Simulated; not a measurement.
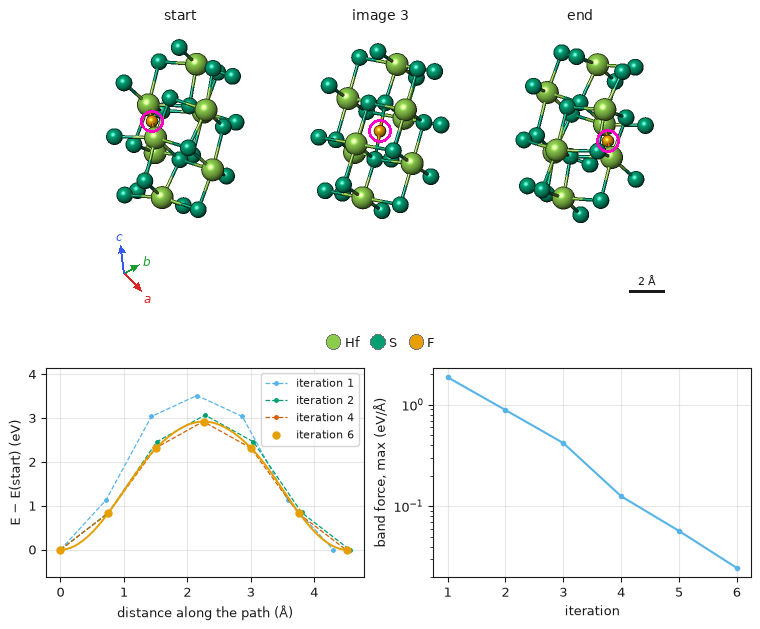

NEB run on a defect cell of composition Hf4S8F (cell charge −1) (13 atoms in the cell). Images are numbered from 0 (start) to 6 (end). The plot follows the band through its iterations. The picture is a ball-and-stick view of the atoms within 5.4 Å of the middle of the path, seen slightly off an axis. The moving atom is ringed, with any periodic copies. Bonds to atoms that aren't drawn are left out.

Computed with an electronic-structure code, DFT PBE+D3(BJ), scalar-relativistic, plane waves, PAW. Run with plane-wave cutoff 420 eV; k-point mesh 3 × 3 × 3; Gaussian smearing 0.02 eV; 5 movable images; climbing image.

### How did the profile develop, and is the result final?

The run is converged, with reservations. The band converged in 6 iterations. The largest component of the band force went from 1.9 to 0.025 eV/Å. The climbing image converged on the top of the path. Its curvatures weren't checked. The first iteration put the highest image at 3.51 eV. The barrier is about 2.92 eV in both directions, with image 3 at the top; the ends have the same energy.

Limits of the set-up: the periodic images lie only 6.8 Å apart, so the values are limited by the cell's size; the cell is charged, on a uniform background, and energies carry no finite-size correction.

The run took 7 min on 4 threads of Arm Neoverse V2, with other jobs on the host, peak memory 2.1 GiB.
